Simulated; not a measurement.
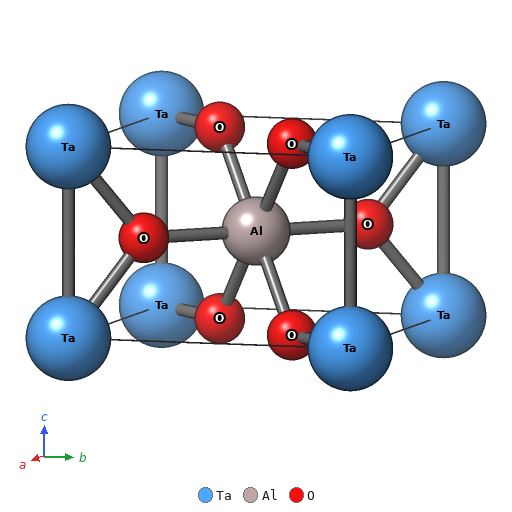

System: TaAlO₄, space group Cmmm (No. 65). The picture shows the cell.

Structure:
```
CELL_PARAMETERS angstrom
3.19258 -3.25823 0.00000
3.19258 3.25823 0.00000
0.00000 0.00000 2.98096
ATOMIC_POSITIONS crystal
Ta 0.00000 0.00000 0.00000
Al 0.50000 0.50000 0.50000
O 0.69182 0.69182 0.00000
O 0.79903 0.20097 0.50000
O 0.20097 0.79903 0.50000
O 0.30818 0.30818 0.00000
```

Method: Born effective charges by linear response at the zone centre, in units of the proton charge, Cartesian axes of the given cell; DFT, PBEsol, plane waves, PAW. Level: PBEsol, no spin polarisation.

- periodic directions: 3
- potentials: PAW
- wave cutoff: 420 eV
- k mesh: 4×4×6

What does the calculation give for the mean Born effective charge of each atom? The cases: Ta; Al; O 1; O 2; O 3; O 4.

The largest in size is that of Ta, 6.25 e, and the charges add up to 0.00 e. Ta is the most anisotropic: its diagonal components run from 4.11 to 8.36 e.

```tsv
atom	mean Born effective charge (e)	Born charge xx (e)	Born charge zz (e)
Ta	6.25	6.293	8.356
Al	3.81	4.165	3.192
O 1	-2.44	-3.997	-1.969
O 2	-2.59	-1.232	-3.806
O 3	-2.59	-1.232	-3.806
O 4	-2.44	-3.997	-1.969
```

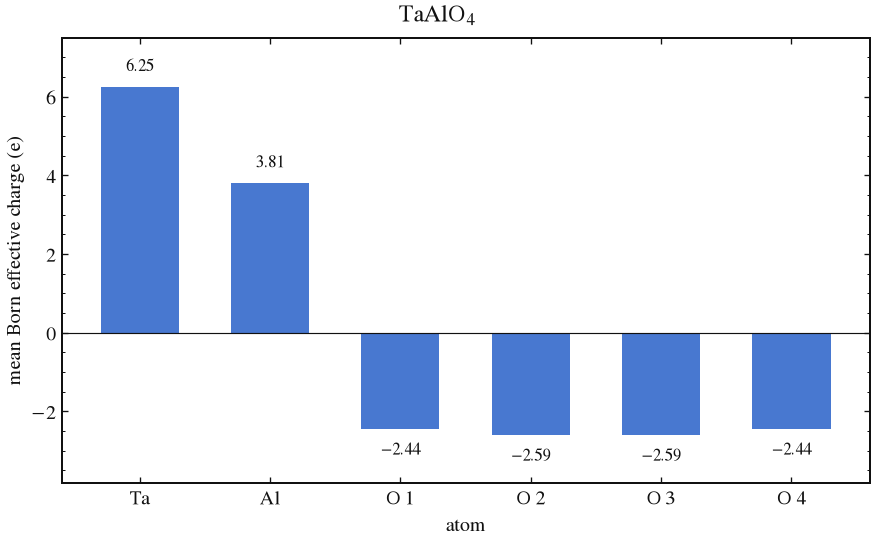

Caveats: response not fully shown to be converged on the k mesh.

The PBEsol phonon run behind this took 1.7 min of wall time on 4 threads of AMD EPYC (Zen 3), with a peak memory of 0.74 GiB. The command was `dft run input.yaml --threads 4 --pin off --max-ram 6451MiB --backend cpu --events-out ev --progress --plain --runs-dir out`. The host was shared with other jobs. The program was a development build.
